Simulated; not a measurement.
**Run report: Al8In16CuN24 (charge +1), single-point calculation (part 2 of 3)**

The same run, continued: Al8In16CuN24 (defect cell, 49 atoms in the cell, total charge +1); DFT PBE, scalar-relativistic, plane waves, PAW, spin-polarised; cutoff 420 eV, 2×2×2 k-mesh, Gaussian smearing of 0.05 eV, collinear spins. The structure derives from a Materials Project entry.

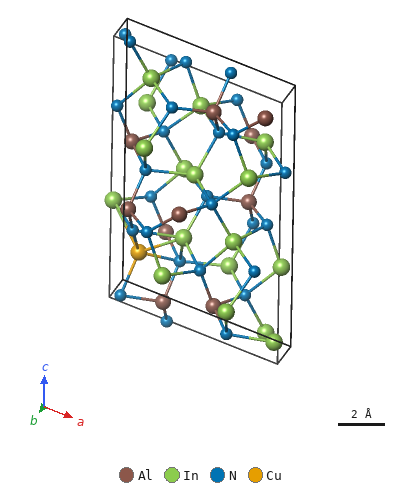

The structure (ball-and-stick view of the cell of the calculation, seen at an oblique angle). An atom can appear more than once, as a periodic image.

**Log, continued**
```
--- Forces (eV/Å), atoms counted from 1 ---
  atom   1  Al    -0.01854551    -0.00746921     0.00991854
  atom   2  Al     0.02401284     0.00821285    -0.01353174
  atom   3  Al     0.05099574     0.04102267    -0.04314107
  atom   4  Al    -0.00588167    -0.01765881     0.00884112
  atom   5  Al    -0.00119109    -0.04783483     0.01537410
  atom   6  Al    -0.06629160     0.00663597    -0.00979518
  atom   7  Al    -0.00032125    -0.01253095     0.01105242
  atom   8  Al     0.02804596    -0.04207965     0.05167716
  atom   9  In    -0.00478910    -0.00009855    -0.02250931
  atom  10  In     0.00758694    -0.01543107    -0.01950648
  atom  11  In     0.00569066     0.00437089     0.02974603
  atom  12  In    -0.04885057     0.05158185    -0.07208191
  atom  13  In     0.02229387     0.00287364     0.01844943
  atom  14  In    -0.01491946     0.04284852    -0.01984662
  atom  15  In    -0.00270534     0.01684974    -0.01031268
  atom  16  In     0.01354014    -0.07343802    -0.08069314
  atom  17  In     0.01841220    -0.08466915    -0.01363801
  atom  18  In     0.00550014    -0.00421724    -0.02327349
  atom  19  In     0.00238326     0.04984279     0.03875796
  atom  20  In    -0.01557061    -0.01196789     0.00497587
  atom  21  In    -0.00690908     0.00022194     0.01077369
  atom  22  In    -0.00715320     0.00850826    -0.01132073
  atom  23  In     0.05137980     0.00941138    -0.03140999
  atom  24  In    -0.07520585    -0.02176923     0.03212176
  atom  25  N      0.03665714     0.00586945    -0.04788040
  atom  26  N      0.06602582     0.01431025    -0.00876620
  atom  27  N      0.02579275    -0.03625216    -0.01018157
  atom  28  N      0.15309085    -0.07541892    -0.11028474
  atom  29  N     -0.06413059     0.08836506    -0.07166053
  atom  30  N     -0.04036527    -0.02921714    -0.01566017
  atom  31  N     -0.03064155    -0.08642770    -0.00802483
  atom  32  N     -0.05610989    -0.01028473    -0.01677363
  atom  33  N     -0.04999729     0.04149100    -0.05055367
  atom  34  N     -0.03927986     0.04641925     0.00167963
  atom  35  N     -0.03544006     0.00813624    -0.06722573
  atom  36  N     -0.04756502    -0.03039655     0.03710793
  atom  37  N      0.05122858     0.01049291    -0.07682911
  atom  38  N      0.04002445     0.00760400    -0.00297339
  atom  39  N      0.03019895     0.01177489    -0.00508795
  atom  40  N      0.05941251     0.03337639     0.02176082
  atom  41  N      0.06758155     0.08023140     0.05380162
  atom  42  N      0.01534460     0.04365216     0.05983401
  atom  43  N     -0.00692908     0.06857258     0.03564024
  atom  44  N     -0.02724465     0.06045211     0.03521673
  atom  45  N     -0.00364119    -0.04808310     0.05138775
  atom  46  N     -0.01973775    -0.03327517     0.03612339
  atom  47  N     -0.03099280    -0.04756255     0.08996928
  atom  48  N      0.00732443    -0.06228628     0.06519312
  atom  49  Cu    -0.06210469     0.03520321     0.14354382
  max |Σ_I F_I| component: 3.75e-5 eV/Å
--- Band table (eV; the first three rows and the last of 16) ---
  k-point 0 ↑: bands = ["-102.4569", "-59.9864", "-59.8253", "-59.7883", "-5.6770", "-5.6584", "-5.6210", "-5.5689", "-5.5141", "-5.5013", "-5.4240", "-5.4166", "-5.3806", "-5.3296", "-5.3176", "-5.2809", "-5.2420", "-5.2070", "-5.1729", "-5.1574", "-5.1327", "-5.1242", "-5.0966", "-5.0679", "-5.0428", "-4.9831", "-4.9599", "-4.9273", "-4.4074", "-4.2960", "-4.2677", "-4.2454", "-4.2099", "-4.2000", "-4.1796", "-4.1605", "-4.1476", "-4.1266", "-4.1148", "-4.1013",
      "-4.0748", "-4.0704", "-4.0610", "-4.0482", "-4.0409", "-4.0360", "-4.0226", "-4.0138", "-4.0027", "-4.0006", "-3.9946", "-3.9761", "-3.9740", "-3.9642", "-3.9558", "-3.9455", "-3.9430", "-3.9359", "-3.9315", "-3.9227", "-3.9180", "-3.9156", "-3.9058", "-3.8971", "-3.8920", "-3.8892", "-3.8794", "-3.8630", "-3.8588", "-3.8493", "-3.8455", "-3.8356", "-3.8318", "-3.8248", "-3.8123", "-3.7995", "-3.7936", "-3.7880", "-3.7743", "-3.7601",
      "-3.7510", "-3.7325", "-3.7273", "-3.7188", "-3.6957", "-3.6412", "-3.5788", "-3.3104", "-3.1575", "-3.0807", "-3.0596", "-3.0078", "-2.9700", "-2.9449", "-2.9175", "-2.7467", "-2.6345", "-2.5956", "-2.5079", "-2.4450", "-2.4105", "-2.3477", "-2.3043", "-2.1620", "-2.1556", "-2.1097", "-2.0367", "-2.0071", "3.2803", "3.5146", "3.6284", "3.7326", "3.7800", "3.9341", "4.0073", "4.0853", "4.1281", "4.2602", "4.4053", "4.4290",
      "4.4962", "4.5580", "4.6203", "4.6581", "4.7922", "4.8526", "4.9066", "4.9970", "5.0579", "5.0932", "5.1546", "5.6622", "5.7530", "5.8325", "5.8749", "6.1026", "6.2058", "6.2910", "6.3342", "6.3799", "6.4659", "6.5372", "6.5731", "6.6073", "6.7337", "6.8034", "6.8605", "6.8807", "6.9080", "6.9218", "6.9740", "7.1029", "7.1377", "7.1496", "7.2133", "7.2572", "7.3489", "7.3915", "7.4679", "7.4786",
      "7.5455", "7.6213", "7.6980", "7.7730", "7.8100", "7.9020", "7.9499", "8.0056", "8.0063", "8.0579", "8.1880", "8.2087", "8.2401", "8.2729", "8.3300", "8.3373", "8.3724", "8.4906", "8.5752", "8.6290", "8.6959", "8.8292", "8.8773", "9.1015", "9.2044", "9.7531", "12.0612", "12.1515", "12.2099", "12.3719", "12.6658", "12.7478", "12.8306", "13.1404", "13.2326", "13.3014", "13.3660", "13.6045", "13.7274", "13.7974",
      "13.8764", "13.9393", "14.0436", "14.0584", "14.1080", "14.2739", "14.4348", "14.7648", "14.7985", "14.8632", "14.9604", "15.1535", "15.2122", "15.3378", "15.4784", "15.6475", "15.6941", "15.8502", "15.8738", "15.9365", "15.9714", "16.1605", "16.2066", "16.2154", "16.7043", "16.7571", "16.9236", "17.0859", "17.2394", "17.2846", "17.2911", "17.3492", "17.4031", "17.4348", "17.5726"]
  k-point 1 ↑: bands = ["-102.4569", "-59.9865", "-59.8253", "-59.7883", "-5.6852", "-5.6415", "-5.6136", "-5.5677", "-5.5099", "-5.4703", "-5.4441", "-5.4271", "-5.3802", "-5.3376", "-5.3179", "-5.2865", "-5.2373", "-5.2109", "-5.2000", "-5.1817", "-5.1262", "-5.1163", "-5.0746", "-5.0668", "-5.0317", "-4.9796", "-4.9599", "-4.9437", "-4.4070", "-4.2949", "-4.2634", "-4.2449", "-4.2096", "-4.1990", "-4.1672", "-4.1631", "-4.1472", "-4.1213", "-4.1144", "-4.1039",
      "-4.0911", "-4.0662", "-4.0581", "-4.0503", "-4.0425", "-4.0292", "-4.0221", "-4.0175", "-4.0004", "-3.9993", "-3.9921", "-3.9866", "-3.9825", "-3.9679", "-3.9648", "-3.9608", "-3.9482", "-3.9364", "-3.9266", "-3.9249", "-3.9166", "-3.9095", "-3.9009", "-3.8972", "-3.8954", "-3.8887", "-3.8786", "-3.8736", "-3.8661", "-3.8637", "-3.8461", "-3.8422", "-3.8379", "-3.8325", "-3.8275", "-3.8108", "-3.8037", "-3.7945", "-3.7711", "-3.7670",
      "-3.7619", "-3.7478", "-3.7329", "-3.7268", "-3.7205", "-3.6970", "-3.3554", "-3.2531", "-3.1639", "-3.1287", "-3.0679", "-2.9607", "-2.8800", "-2.8382", "-2.7734", "-2.6951", "-2.6177", "-2.5972", "-2.5434", "-2.4788", "-2.4672", "-2.4479", "-2.4193", "-2.4122", "-2.1774", "-2.1534", "-1.9404", "-1.9038", "3.4889", "3.6481", "3.7330", "3.7793", "3.8534", "3.9283", "4.0375", "4.1002", "4.1301", "4.2112", "4.3084", "4.3216",
      "4.5194", "4.5513", "4.5742", "4.6039", "4.6340", "4.6740", "4.7257", "4.7844", "5.0503", "5.1871", "5.3229", "5.3949", "5.7547", "5.8303", "5.9342", "5.9563", "6.1860", "6.2974", "6.3728", "6.3958", "6.4562", "6.5802", "6.6285", "6.7111", "6.7805", "6.8445", "6.9394", "6.9852", "7.0062", "7.1299", "7.1460", "7.2622", "7.2932", "7.3249", "7.3681", "7.4262", "7.4653", "7.4996", "7.5199", "7.5389",
      "7.5635", "7.5911", "7.6152", "7.6400", "7.6925", "7.7237", "7.7707", "7.8005", "7.8382", "7.9595", "8.0295", "8.1013", "8.1738", "8.2022", "8.2538", "8.3137", "8.3403", "8.4258", "8.5370", "8.6104", "8.6456", "8.7572", "8.8206", "9.0556", "9.1103", "10.8921", "11.0134", "12.1839", "12.5531", "12.6299", "12.7174", "12.8128", "12.8412", "12.9396", "13.0744", "13.4673", "13.5202", "13.5639", "13.6521", "13.7103",
      "13.7727", "13.9170", "13.9558", "14.1067", "14.3478", "14.4272", "14.6498", "14.8076", "14.8861", "14.9800", "15.0998", "15.1311", "15.2012", "15.2900", "15.3437", "15.4583", "15.4883", "15.5935", "15.7480", "15.8702", "15.9765", "16.0033", "16.0306", "16.6188", "16.6413", "17.0489", "17.1051", "17.1779", "17.2269", "17.2676", "17.3272", "17.3939", "17.4226", "17.4743", "17.4987"]
  k-point 2 ↑: bands = ["-102.4569", "-59.9864", "-59.8253", "-59.7883", "-5.6868", "-5.6340", "-5.5689", "-5.5639", "-5.5093", "-5.4819", "-5.4436", "-5.4263", "-5.3614", "-5.3463", "-5.2803", "-5.2619", "-5.2464", "-5.2408", "-5.2060", "-5.1855", "-5.1616", "-5.1392", "-5.0877", "-5.0535", "-5.0137", "-4.9828", "-4.9664", "-4.9301", "-4.4021", "-4.2963", "-4.2660", "-4.2472", "-4.1992", "-4.1806", "-4.1740", "-4.1546", "-4.1275", "-4.1203", "-4.1131", "-4.1009",
      "-4.0898", "-4.0768", "-4.0595", "-4.0511", "-4.0359", "-4.0263", "-4.0154", "-4.0088", "-4.0030", "-3.9957", "-3.9887", "-3.9855", "-3.9701", "-3.9683", "-3.9582", "-3.9537", "-3.9441", "-3.9347", "-3.9327", "-3.9159", "-3.9140", "-3.9119", "-3.9058", "-3.8913", "-3.8882", "-3.8841", "-3.8776", "-3.8708", "-3.8612", "-3.8501", "-3.8455", "-3.8371", "-3.8335", "-3.8254", "-3.8167", "-3.8023", "-3.7974", "-3.7952", "-3.7864", "-3.7769",
      "-3.7630", "-3.7567", "-3.7360", "-3.7315", "-3.7175", "-3.6958", "-3.5825", "-3.5456", "-3.2087", "-3.0910", "-3.0667", "-2.9592", "-2.9318", "-2.8871", "-2.7994", "-2.7561", "-2.6599", "-2.5674", "-2.4519", "-2.4233", "-2.4118", "-2.4047", "-2.2403", "-2.1672", "-2.1206", "-2.1090", "-1.9936", "-1.9826", "3.4626", "3.5965", "3.6662", "3.7180", "3.8027", "3.9171", "3.9550", "4.0187", "4.1280", "4.1851", "4.3070", "4.3397",
      "4.4023", "4.4202", "4.4397", "4.5156", "4.5431", "4.6058", "5.1373", "5.2346", "5.3531", "5.4398", "5.4830", "5.6096", "5.6613", "5.6958", "5.9388", "6.0390", "6.1298", "6.2134", "6.3759", "6.4629", "6.5113", "6.6270", "6.6682", "6.7485", "6.7666", "6.8428", "6.8758", "6.9249", "6.9553", "6.9811", "7.0477", "7.1530", "7.1725", "7.1997", "7.2465", "7.2745", "7.3560", "7.3916", "7.4545", "7.5101",
      "7.5247", "7.5755", "7.6813", "7.7525", "7.7844", "7.8607", "7.8773", "7.9485", "7.9508", "7.9833", "8.0518", "8.0796", "8.1075", "8.1328", "8.1715", "8.2507", "8.2665", "8.3884", "8.5056", "8.5535", "8.5716", "8.6091", "8.6394", "8.7816", "9.1336", "11.4684", "11.5522", "12.2638", "12.4001", "12.6339", "12.7432", "12.9147", "13.0027", "13.1204", "13.2637", "13.4448", "13.4787", "13.6092", "13.7288", "13.8401",
      "13.9036", "14.0068", "14.0152", "14.2996", "14.5364", "14.5746", "14.7770", "14.8812", "14.9547", "14.9746", "15.0702", "15.1357", "15.1621", "15.2896", "15.4057", "15.4559", "15.5053", "15.6665", "15.8062", "15.8180", "15.8698", "15.9204", "16.2782", "16.3994", "16.6037", "16.6369", "16.7624", "16.8608", "17.0413", "17.0993", "17.1398", "17.2084", "17.4040", "17.4560", "17.5092"]
  k-point 7 ↓: bands = ["-102.4569", "-59.9864", "-59.8253", "-59.7883", "-5.6754", "-5.6668", "-5.6007", "-5.5469", "-5.5174", "-5.4669", "-5.4290", "-5.3965", "-5.3848", "-5.3397", "-5.2936", "-5.2538", "-5.2413", "-5.2327", "-5.2002", "-5.1787", "-5.1396", "-5.1296", "-5.0650", "-5.0477", "-5.0345", "-5.0055", "-4.9562", "-4.9216", "-4.3972", "-4.2988", "-4.2616", "-4.2404", "-4.2021", "-4.1805", "-4.1758", "-4.1373", "-4.1354", "-4.1262", "-4.1140", "-4.0916",
      "-4.0867", "-4.0767", "-4.0598", "-4.0547", "-4.0421", "-4.0334", "-4.0185", "-4.0037", "-3.9965", "-3.9943", "-3.9887", "-3.9777", "-3.9716", "-3.9625", "-3.9535", "-3.9514", "-3.9382", "-3.9318", "-3.9190", "-3.9114", "-3.9068", "-3.9013", "-3.8946", "-3.8847", "-3.8820", "-3.8767", "-3.8641", "-3.8630", "-3.8565", "-3.8520", "-3.8421", "-3.8397", "-3.8347", "-3.8129", "-3.8066", "-3.7971", "-3.7913", "-3.7824", "-3.7719", "-3.7537",
      "-3.7475", "-3.7370", "-3.7191", "-3.7094", "-3.6798", "-3.6171", "-3.5819", "-3.5762", "-3.5464", "-3.5310", "-3.1406", "-3.0585", "-2.9958", "-2.9574", "-2.8265", "-2.6204", "-2.5973", "-2.4960", "-2.4274", "-2.3291", "-2.3082", "-2.2584", "-2.1880", "-2.1594", "-2.1290", "-2.0955", "-2.0662", "-1.8968", "3.6048", "3.6689", "3.6859", "3.7834", "3.8446", "3.9179", "3.9681", "4.0009", "4.1303", "4.1603", "4.2964", "4.3523",
      "4.4371", "4.5534", "4.5792", "4.6354", "4.8997", "4.9363", "5.1528", "5.2960", "5.5176", "5.5437", "5.5522", "5.6070", "5.6133", "5.6333", "5.6798", "5.7060", "5.7637", "5.8368", "5.9053", "5.9380", "6.0449", "6.1614", "6.2992", "6.3084", "6.3574", "6.4559", "6.6847", "6.7065", "6.8051", "6.8780", "7.1066", "7.1693", "7.2120", "7.2842", "7.3489", "7.4037", "7.5109", "7.5405", "7.5518", "7.6098",
      "7.6888", "7.7246", "7.7906", "7.8405", "7.9074", "7.9382", "8.0464", "8.1490", "8.1618", "8.2191", "8.2614", "8.2843", "8.2954", "8.3395", "8.4001", "8.4216", "8.4820", "8.5028", "8.5394", "8.5565", "8.6127", "8.6488", "8.7523", "9.0449", "9.2153", "11.8413", "11.9255", "12.1213", "12.1922", "12.3318", "12.4552", "12.6688", "12.7374", "13.0487", "13.1830", "13.2865", "13.5184", "13.7778", "13.8484", "14.0155",
      "14.1311", "14.1747", "14.2751", "14.3980", "14.5565", "14.6673", "14.7233", "14.7311", "14.7587", "14.8409", "14.9448", "15.1045", "15.2940", "15.3633", "15.4152", "15.4422", "15.5091", "15.5701", "15.6873", "15.7681", "15.7861", "15.8398", "16.0553", "16.1606", "16.2123", "16.2374", "16.5120", "16.6038", "16.7954", "16.9776", "17.0164", "17.1257", "17.2249", "17.3634", "17.3825"]
```

Timing: the run behind this (49 atoms in its input) needed 3.5 min of wall time on 4 threads of Arm Neoverse V2, with a peak memory of 4.3 GiB. Command: `dft run input.yaml --threads 4 --pin off --max-ram 10240MiB --backend cpu --events-out ev --progress --plain --runs-dir out`. The host was shared, so the time is rough. The program was a development build.
